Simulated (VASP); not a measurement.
# Ir: density-of-states run

Ir (2 atoms in the cell), computed with Kohn-Sham DFT of a periodic cell, LAK, VASP PAW PBE potentials, gw, spin-polarised (VASP 6.6.1).

The structure derives from an entry of the Crystallography Open Database.

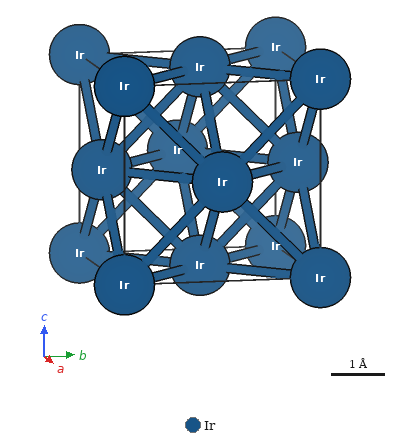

Figure 1. The structure (ball-and-stick view of the cell 2 times as large as that of the calculation, set on its symmetry axes, seen slightly off an axis). Near neighbours in the crystal (not all of them lie inside the picture): Ir has 12 Ir at 2.71 Å.

### INCAR
```
ENCUT = 600.000000
SIGMA = 0.050000
EDIFF = 1.00e-06
ALGO = Normal
METAGGA = LAK
PREC = Accurate
ISIF = 2
ISMEAR = 0
ISPIN = 2
LMAXMIX = 4
LORBIT = 11
NELM = 80
LASPH = .FALSE.
LCHARG = .FALSE.
LWAVE = .FALSE.
LMIXTAU = .TRUE.
LREAL = .FALSE.
MAGMOM = 1*0.6000 1*-0.6000
```

### KPOINTS
```
KPOINTS created by Atomic Simulation Environment
0
Gamma
12 12 12
0 0 0
```

### POSCAR
```
Ir
 1.0000000000000000
     1.9156000000000000    1.9156000000000000    3.8311999999999999
     1.9156000000000000   -1.9156000000000000    0.0000000000000000
     1.9156000000000000    1.9156000000000000    0.0000000000000000
 Ir 
   2
Cartesian
  0.0000000000000000  0.0000000000000000  0.0000000000000000
  1.9156000000000000  0.0000000000000000  1.9156000000000000
```

Machine: 1 thread of Intel Xeon (Granite Rapids), 96 GiB of memory available, shared host.

Launched with:
```bash
python run.py
```

### OSZICAR
```
N       E                     dE             d eps       ncg     rms          rms(c)
DAV:   1     0.453434855746E+03    0.45343E+03   -0.26511E+04 16888   0.194E+03
DAV:   2     0.604022394262E+02   -0.39303E+03   -0.38232E+03 19442   0.597E+02
DAV:   3     0.483303850875E+02   -0.12072E+02   -0.11806E+02 19401   0.995E+01
DAV:   4     0.482219069723E+02   -0.10848E+00   -0.10835E+00 18066   0.907E+00
DAV:   5     0.482209464083E+02   -0.96056E-03   -0.96022E-03 19542   0.692E-01    0.225E+02
DAV:   6     0.962020448777E+02    0.47981E+02   -0.17866E+01 16572   0.489E+01    0.194E+01
DAV:   7     0.103186229697E+03    0.69842E+01   -0.46270E+00 18676   0.175E+01    0.184E+01
DAV:   8     0.101545258063E+03   -0.16410E+01   -0.17834E+00 17358   0.107E+01    0.517E+00
DAV:   9     0.101506099488E+03   -0.39159E-01   -0.15458E-01 17398   0.390E+00    0.214E+00
DAV:  10     0.101488309112E+03   -0.17790E-01   -0.30188E-02 17189   0.153E+00    0.134E+00
DAV:  11     0.101502796856E+03    0.14488E-01   -0.27391E-02 16840   0.147E+00    0.104E+00
DAV:  12     0.101481077377E+03   -0.21719E-01   -0.22025E-02 16725   0.137E+00    0.638E-01
DAV:  13     0.101480279112E+03   -0.79827E-03   -0.88550E-04 18504   0.300E-01    0.260E-01
DAV:  14     0.101479646284E+03   -0.63283E-03   -0.31619E-04 17983   0.146E-01    0.375E-02
DAV:  15     0.101479560929E+03   -0.85355E-04   -0.93470E-05 17662   0.795E-02    0.607E-02
DAV:  16     0.101479559623E+03   -0.13058E-05   -0.12094E-05 18269   0.368E-02    0.108E-02
DAV:  17     0.101479559460E+03   -0.16311E-06   -0.13588E-06 11290   0.116E-02
   1 F= 0.10147956E+03 E0= 0.10148059E+03  d E =-.207003E-02  mag=    -0.0000
```

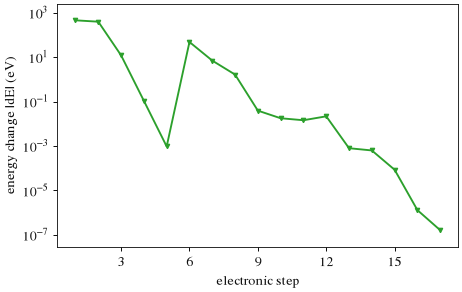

Figure 2. Convergence of the self-consistent field: energy change |dE| against the electronic step. It takes 17 electronic steps. The density is held fixed in the first few steps, and dE rises again when its update begins.

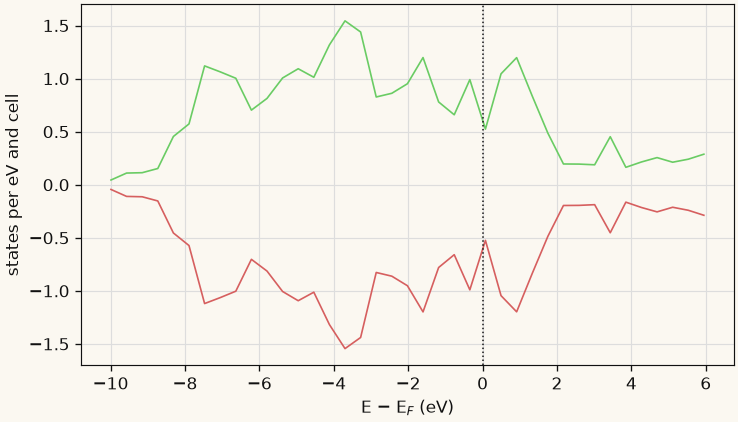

Figure 3. Density of states from the levels on the mesh of the run, whose fine structure reflects that mesh, with energies from the Fermi level of the run (spin down drawn downwards). At the top of the window the curve may fall because the computed bands end.

### Key numbers

| quantity | value |
| --- | --- |
| outcome | converged |
| space group (tolerance 0.01 Å) | Fm-3m (225) |
| electrons treated | 34 |
| free energy | 101.4796 eV |
| Fermi energy of the self-consistent step | 13.065 eV |
| gap on the k-point mesh | none (metallic) |
| net moment of the cell | 0.00 μB |
| pressure | 10.62 GPa |
| largest force (length of the vector) | under 0.001 eV/Å |
| wall time | 10 min |
| peak memory | 0.36 GiB |

### Notes

Settings noted for this run: LASPH set to false. Spin–orbit coupling is left out, which matters for Ir. The cell is under a pressure of 10.6 GPa at this level, so it is not at its volume of zero pressure.
